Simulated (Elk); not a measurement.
Read the following structure.

```cif
data_structure
_symmetry_space_group_name_H-M 'P 1'
_symmetry_Int_Tables_number 1
_cell_length_a 4.0339
_cell_length_b 4.0339
_cell_length_c 5.5907
_cell_angle_alpha 90.000
_cell_angle_beta 90.000
_cell_angle_gamma 90.000
_cell_volume 90.97
loop_
_atom_site_label
_atom_site_type_symbol
_atom_site_fract_x
_atom_site_fract_y
_atom_site_fract_z
_atom_site_occupancy
Ca1 Ca 0.00000 0.00000 0.00000 1
S1 S 0.00000 0.00000 0.50000 1
Ca2 Ca 0.50000 0.50000 0.50000 1
S2 S 0.50000 0.50000 0.00000 1
```

**Characterise the structure given above.**

It has the composition CaS. Space group I4/mmm (No. 139), lattice body-centred tetragonal. It has 4 atoms to the cell (2 Ca, 2 S). Each Ca has six S in an octahedral arrangement at 2.80 to 2.85 Å. S is linked to six Ca in an octahedral arrangement at 2.80 to 2.85 Å. The bonds build a three-dimensional framework.

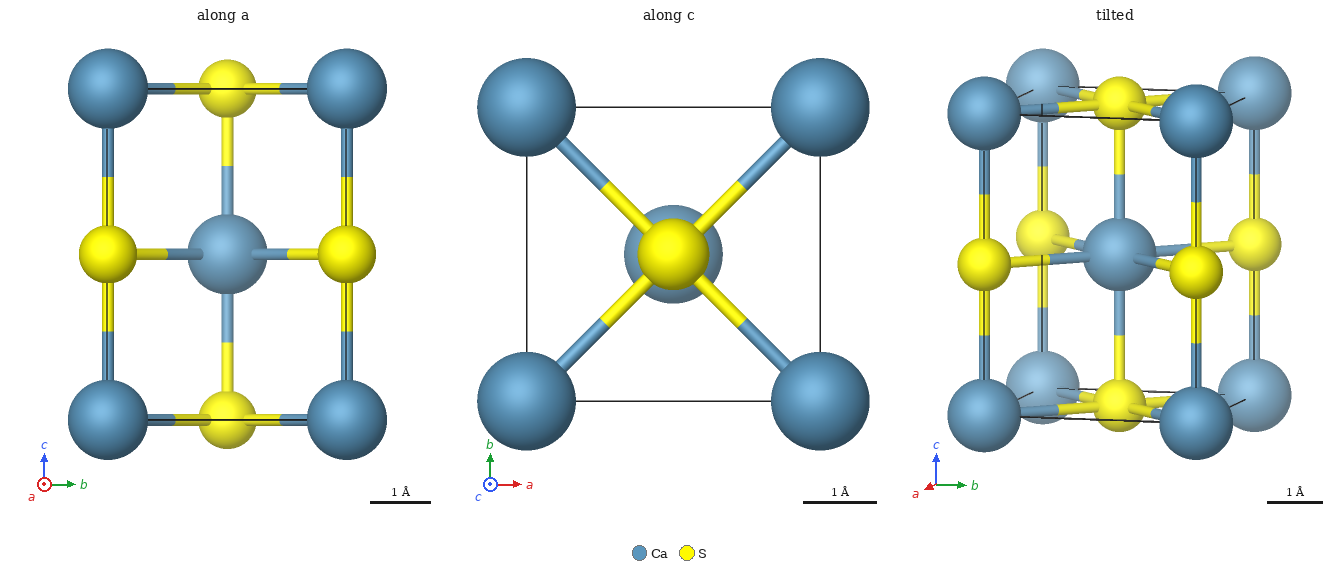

An orthographic ball-and-stick view of the structure, along the a axis, along the c axis and slightly off an axis. The conventional unit cell is outlined; an atom on or near a face, edge or corner is repeated at each equivalent position.

It derives from a structure listed in the Materials Project. The cell was then strained or its atoms displaced on purpose. Elk was used for an electronic-structure calculation on it.

Timing: the Elk run behind this (2 atoms in its input) took 45 s (wall time) on one thread of Arm Neoverse N1. Launch command: `OMP_NUM_THREADS=1 elk`. The host was shared with other jobs.
